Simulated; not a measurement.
## Electronic structure of CuO in real space

The calculation's input:

```
crystal:
  lattice:
    - [2.34185, -1.7113, 0.0]
    - [2.34185, 1.7113, 0.0]
    - [-0.8500274268, 0.0, 5.0578693947]
  atoms:
    - { symbol: Cu, position: [0.5, 0.0, 0.5] }
    - { symbol: Cu, position: [0.0, 0.5, 0.0] }
    - { symbol: O, position: [0.4184, 0.5816, 0.75] }
    - { symbol: O, position: [0.5816, 0.4184, 0.25] }
hamiltonian:
  xc: { exchange: pbe, correlation: pbe, exx: { coeff: 0.15, omega: 0.2 } }
  pseudopotentials: { kind: paw }
kpoints:
  mp_grid: { grid: [5, 5, 3] }
scf:
  occupations: { method: fermi_dirac, width: 0.05 }
output:
  forces: true
  stress: true
  eigenvalues: true
  write_density: true
  write_potential: true
  elf: true
  volumetric_format: npy
```

Run with:

```sh
dft run input.yaml --threads 2 --pin off --max-ram 5632MiB --backend cpu --events-out ev --progress --plain --runs-dir out
```

Below, planes, directions and counts refer to the conventional cell (a = 4.68 Å, b = 3.42 Å, c = 5.13 Å, α = 90.00°, β = 99.54°, γ = 90.00°).

Space group C2/c; computed pressure about 2 GPa in this cell.

Method: Kohn-Sham DFT of a periodic cell, HSE06 form with a typed share of exact exchange, built-in PAW.

In a PAW calculation such maps are meaningful between the atoms, not at the nuclei.

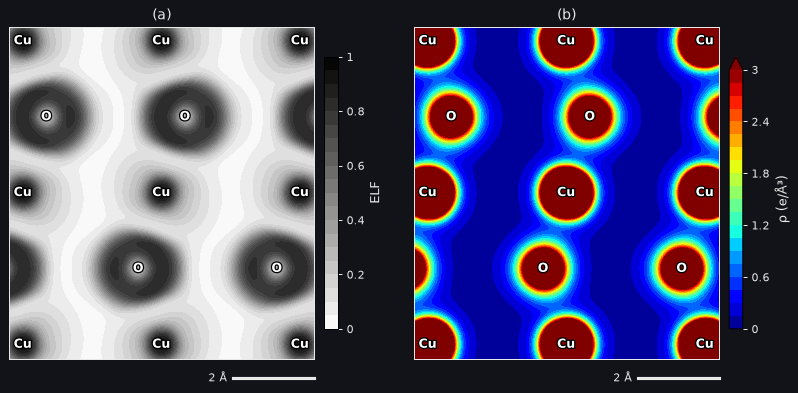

Figure 1. (a) electron localisation function; (b) valence charge density (pseudo) on the (101) plane of the conventional cell.

**What do the fields say about this system?**

Atoms in the plane: Cu and O.
Cu–O (1.96 Å): the density is about 0.63 e/Å³ at the midpoint; the ELF peaks at about 0.85 in the valence shell of O, 0.6 Å from its nucleus, and is about 0.20 at the midpoint (no localised pair shows between them).
Between the atoms the lowest density in this plane is 0.06 e/Å³.
The features right at Cu lie inside the PAW spheres, where the map follows smoothed inner orbitals and isn't to be read closely.

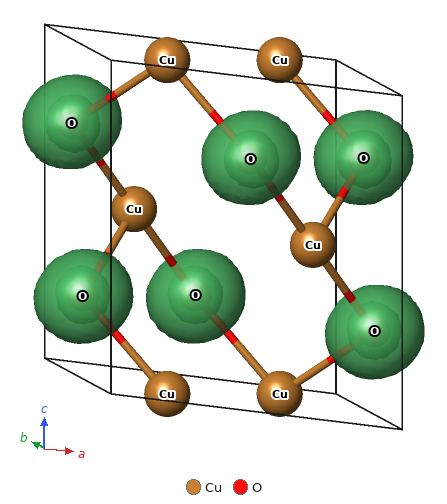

Figure 2. Isosurface of the ELF at 0.75 (green), seen slightly off an axis. Core shells and regions of very low density are left out. Sticks mark near contacts.

**What do the ELF domains correspond to?**

The ELF exceeds this value in four regions wrapped around O (the valence shell of each), counted in one cell of 8 atoms. Regions shared between cells count once. Profiles from the grid: Cu–O (1.95 Å): the ELF peaks at about 0.85 in the valence shell of O, 0.6 Å from its nucleus, and is about 0.20 at the midpoint (no shared electron pair shows on this line).

**Does the calculation make it a metal, or give it a gap?**

It has no gap at the Fermi level in this calculation; for some compounds with open d or f shells that is a failure of the functional, or of the magnetic order tried, and not a property.

A run of the calculation behind this (4 atoms in its input) took 28 s (wall time) on 2 threads of Intel Xeon at 2.7 GHz, with a peak memory of 0.93 GiB. The host was shared with other jobs. The program was a development build.
